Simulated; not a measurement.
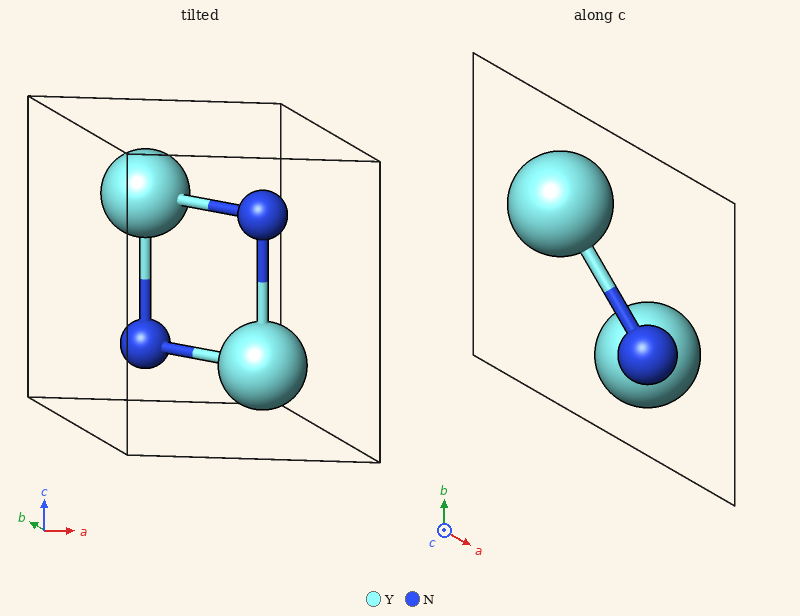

View slightly off an axis and along the c axis, drawn as a ball-and-stick model. Lines trace the edges of the conventional unit cell. Cell: a = 4.03 Å, b = 4.03 Å, c = 4.92 Å, α = 90.00°, β = 90.00°, γ = 120.00°.

Origin of the cell: a structure listed in the Materials Project. Earlier steps of the study may have refined or changed the cell and positions. It was the input of a calculation with the program.

Q: Summary of the structure:

A: The material is YN. It is primitive hexagonal, space group P6_3/mmc (No. 194). The cell has 4 atoms, namely 2 Y, 2 N. Around each Y lie five N in a trigonal bipyramidal arrangement at about 2.3 to 2.5 Å. The coordination shell of N holds five Y in a trigonal bipyramidal arrangement at about 2.3 to 2.5 Å. The bonds build a three-dimensional framework.

Electronic-structure method: unnamed code, DFT PBE, scalar-relativistic, plane waves, PAW. Parameters: E_cut = 420 eV, a 12×12×6 mesh of k-points, Gaussian smearing of 0.02 eV, no spin polarisation.

Q: What is the electronic character?

A: A semiconductor at this level, with a gap of 0.73 eV, indirect.

Q: State the Bader charges by element.

A: Y +1.90 e; N -1.90 e.

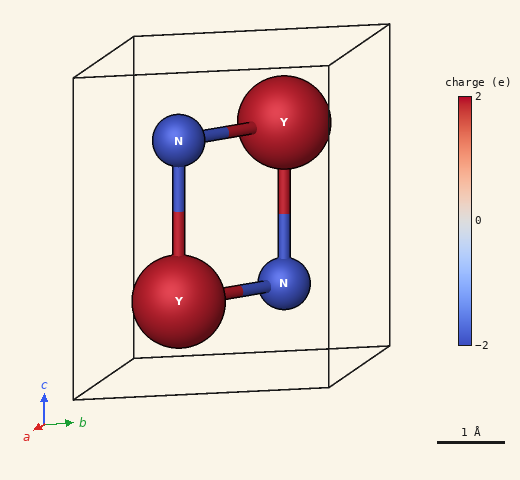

The atoms coloured by those charges. The run's cell of 4 atoms is drawn.

Q: Does this geometry sit at a stationary point of the energy?

A: Yes. All forces vanish to within 0.01 eV/Å. The pressure is 0.0 GPa, close to zero.

Run time: the PBE single point behind this (4 atoms in its input) took 92 s of wall time on one thread of AMD EPYC 7571, with a peak memory of 0.51 GiB. Launch command: `dft run input.yaml --threads 1 --pin off --max-ram 2560MiB --backend cpu --events-out ev --progress --plain --runs-dir out`. The host was shared, and the program was a development build.
